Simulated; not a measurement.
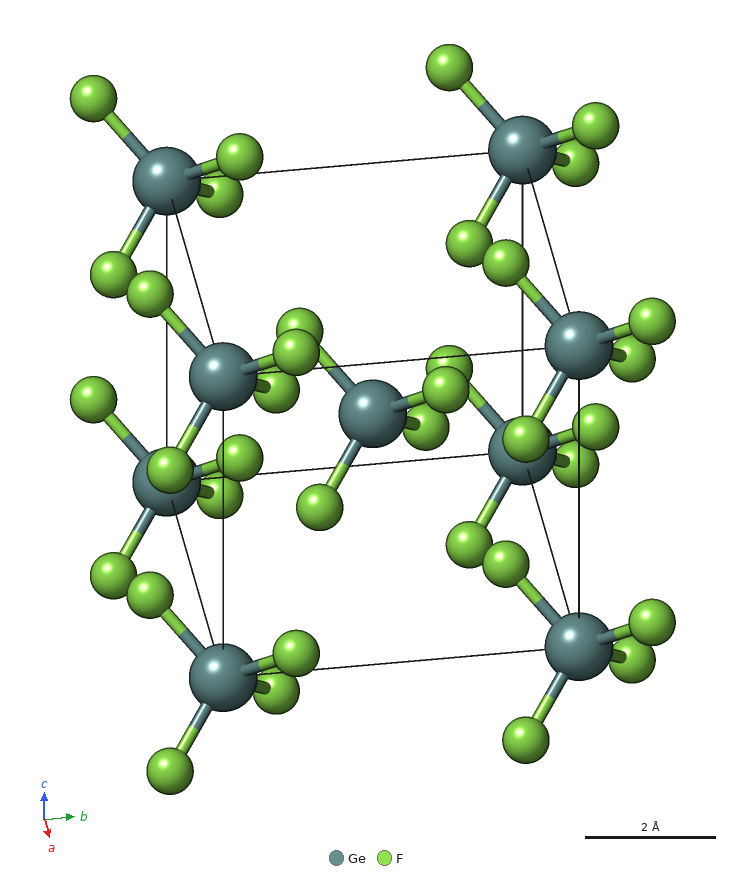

Shown here is a ball-and-stick view of the crystal, taken from a general direction. The wireframe shows the conventional unit cell. Finite groups of bonded atoms are drawn whole.

GeF$_{4}$, space group I-43m (No. 217), a = 5.58 Å, b = 5.58 Å, c = 5.58 Å, α = 90.00°, β = 90.00°, γ = 90.00°.

Results below were computed with an electronic-structure code, DFT r2SCAN, scalar-relativistic, plane waves, PAW; the settings were a plane-wave cutoff of 500 eV, k-points about 0.27 Å⁻¹ apart, Gaussian smearing of 0.02 eV, no spin polarisation.

What does the calculation say: metal or gapped?

An insulator at this level, with a gap of 6.33 eV, indirect; the smallest direct gap is 6.69 eV.

The model was built from a structure as deposited in the Crystallography Open Database. Earlier steps of the study may have refined or changed the cell and positions. It was the input of a calculation with the program.

Cost: the run behind this (5 atoms in its input, 3 SCF iterations) needed 17 s on one thread (processor not recorded). The program was a development build.
